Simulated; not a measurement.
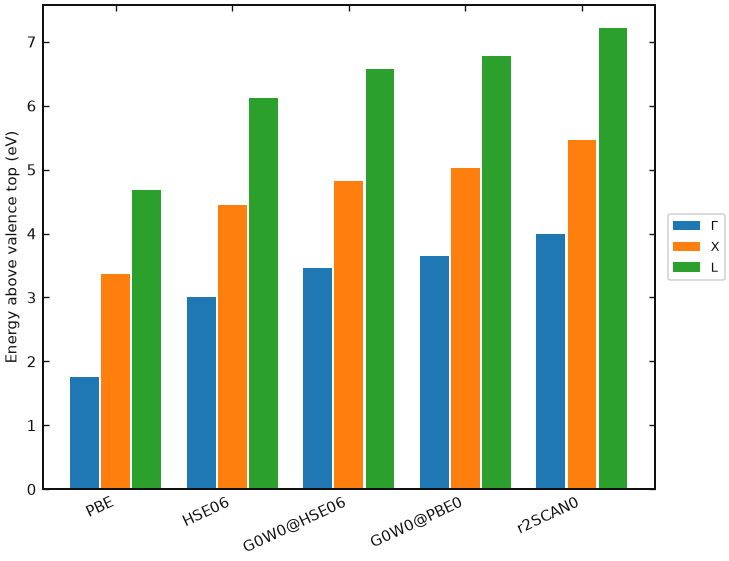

Lowest conduction level at each named k point, counted from the valence-band top at Γ, by several methods on one cell of zincblende GaN, space group F-43m, 2 atoms in the primitive cell, relaxed with r2SCAN; cubic a = 4.498 Å. All runs are without spin-orbit coupling and carry no moments. The cell is at 6 GPa in PBE.

**How do the methods rank at Γ?**

From low to high: PBE 1.76, HSE06 3.01, G0W0@HSE06 3.46, G0W0@PBE0 3.65, r2SCAN0 3.99 eV.

**Do the methods agree on which of these conduction levels is lowest?**

Yes: all put it at Γ.

| method | program | Γ (eV) | X (eV) | L (eV) |
| --- | --- | --- | --- | --- |
| PBE | unnamed code | 1.76 | 3.36 | 4.68 |
| HSE06 | unnamed code | 3.01 | 4.45 | 6.12 |
| G0W0@HSE06 | unnamed code | 3.46 | 4.83 | 6.57 |
| G0W0@PBE0 | unnamed code | 3.65 | 5.03 | 6.78 |
| r2SCAN0 | unnamed code | 3.99 | 5.47 | 7.22 |

Settings. PBE: built-in PAW set, 10×10×10 k mesh, 420 eV cutoff, Fermi-Dirac smearing of 0.02 eV. HSE06: built-in PAW set, 6×6×6 k mesh, 420 eV cutoff, fixed occupations. G0W0@HSE06: HSE06, built-in PAW set, 6×6×6 k mesh, 420 eV cutoff, fixed occupations, G0W0 with empty bands 168, screening cutoff 220 eV and frequency treatment contour deformation. G0W0@PBE0: PBE0, built-in PAW set, 6×6×6 k mesh, 420 eV cutoff, fixed occupations, G0W0 with empty bands 168, screening cutoff 220 eV and frequency treatment contour deformation. r2SCAN0: built-in PAW set, 6×6×6 k mesh, 500 eV cutoff, fixed occupations.

These are five of the 12 methods that were run on this cell. The usual form of GaN is wurtzite. HSE06, G0W0@HSE06, G0W0@PBE0 and r2SCAN0: the PAW data sets were made with another functional. HSE06 and r2SCAN0: the k mesh is thin for exact exchange. G0W0@HSE06 and G0W0@PBE0: the filled d shell of Ga makes GW gaps converge slowly, so they lie under their value at the basis limit. G0W0@HSE06 and G0W0@PBE0: the k mesh is thin for GW. LDA, GGA and most meta-GGA functionals understate gaps. The GW values are at finite bands, cutoffs and mesh, short of the basis limit.

Run times: 5 timed runs behind this (inputs of 2 atoms) needed 1.3 to 91 s of wall time each (median 27 s), on 2 to 4 threads of AMD EPYC 7R13 (Zen 3) or Arm Neoverse V2, plus one NVIDIA H100 GPU for 2 of the runs. Of these: PBE band structure, 1.3 s on 2 threads; HSE06 single point, 23 s on 2 threads; r2SCAN0 single point, 27 s on 2 threads. The times give a sense of scale, and aren't a controlled comparison. The hosts were shared with other jobs. The program was a development build.
